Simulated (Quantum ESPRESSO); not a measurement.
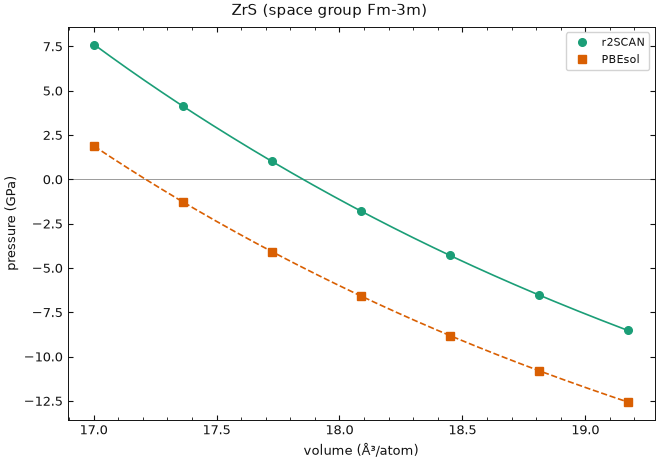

**Figure.** Pressure against volume, with one curve for each functional, for ZrS (space group Fm-3m).

Settings that differ: r2SCAN: density cutoff 3590 eV, wave cutoff 898 eV, k mesh 7×7×7, potentials SG15-PBE-1.2; PBEsol: density cutoff 4900 eV, wave cutoff 612 eV, k mesh 9×9×9, potentials GBRV-1.5-PBEsol.

The fitted equilibrium volumes, smallest first, are PBEsol 17.214, r2SCAN 17.867 Å³/atom. The fitted bulk moduli, smallest first, are r2SCAN 139.6, PBEsol 148.5 GPa. For r2SCAN, the pressure falls from 7.60 GPa at volume 17.00 Å³/atom to −8.52 GPa at 19.17 Å³/atom, and changes sign near 17.86 Å³/atom. For PBEsol, the pressure falls from 1.87 GPa at volume 17.00 Å³/atom to −12.56 GPa at 19.17 Å³/atom, and changes sign near 17.22 Å³/atom.

Method: plane-wave DFT, no spin polarisation; energies at scaled volumes of the given cell, shape and fractions fixed, counted from the fit's minimum, third-order Birch-Murnaghan fit (Quantum ESPRESSO 7.5). All runs: no spin polarisation.

occupations Fermi–Dirac; smearing width 0.05 eV.

Note: potentials made for another functional (r2SCAN).

Wall time of the runs with 2 atoms in the input: PBEsol single point (7 runs), 7.4 to 8.2 s each; PBEsol equation of state, 56 s; r2SCAN single point (7 runs), 2.4 to 2.6 min each; r2SCAN equation of state, 18 min. They ran on 2 MPI ranks of Arm Neoverse V2. This isn't a like-for-like benchmark. The hosts were shared, so the times are rough.
